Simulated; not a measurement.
System: TiO₂, space group Pbcn, 12 atoms in the cell.

```
Ti O
1.0
     4.54535    0.00000    0.00000
     0.00000    5.51962    0.00000
     0.00000    0.00000    4.90920
Ti O
4 8
Direct
  0.00000 0.17299 0.75000
  0.50000 0.32701 0.25000
  0.00000 0.82701 0.25000
  0.50000 0.67299 0.75000
  0.27145 0.38172 0.91865
  0.77145 0.11828 0.08135
  0.22855 0.11828 0.41865
  0.72855 0.38172 0.58135
  0.27145 0.61828 0.41865
  0.77145 0.88172 0.58135
  0.22855 0.88172 0.91865
  0.72855 0.61828 0.08135
```

BLYP, built-in PAW, no spin polarisation, no spin-orbit coupling, 6×5×6 k mesh, 420 eV cutoff.

Predict the main features of the band structure. The path is Γ–X–S–Y–Γ–Z–U–R–T–Z|Y–T|U–X|S–R.

The material is gapped. The gap along this path is 2.62 eV, from the valence-band top at Γ to the conduction-band bottom at Y; the smallest direct gap, at Γ, is only slightly larger at 2.66 eV. At Γ the lowest conduction band lies only 0.04 eV higher. The top valence level at Γ is a single band, not degenerate (spin aside). The next level lies only 0.03 eV lower. The top valence band spans 0.8 eV and the lowest conduction band 0.5 eV. The direct gaps are 3.34 eV at X, 2.92 eV at Z and 3.31 eV at U.

The PAW data sets were made with another functional. LDA, GGA and most meta-GGA functionals understate gaps. The cell is at 10 GPa in this functional. The usual form of TiO2 is rutile or anatase. In reduced coordinates of the cell that was run, X is (−0.5, 0, 0), S is (−0.5, 0, −0.5), Y is (0, 0, −0.5), Z is (0, −0.5, 0), U is (−0.5, −0.5, 0), R is (−0.5, −0.5, −0.5) and T is (0, −0.5, −0.5).

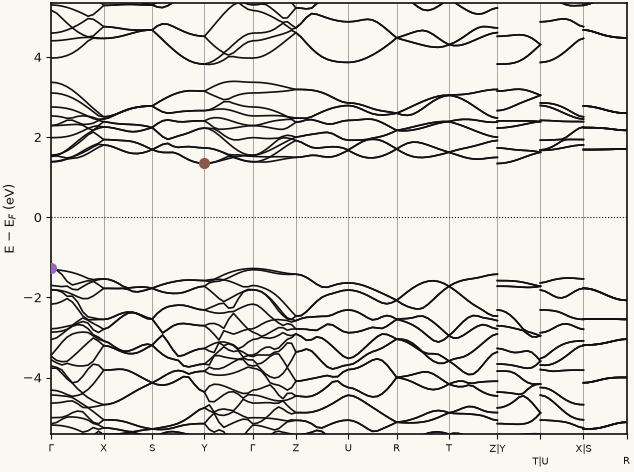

Band structure. Energies are counted from the Fermi level.

Timing: the BLYP band structure behind this (12 atoms in its input) needed 17 s of wall time on 4 threads of Arm Neoverse V1, with a peak memory of 0.86 GiB. Launch command: `dft run input.yaml --threads 4 --pin off --max-ram 11264MiB --backend cpu --events-out ev --progress --plain --runs-dir out`. The host was shared with other jobs. The program was a development build.
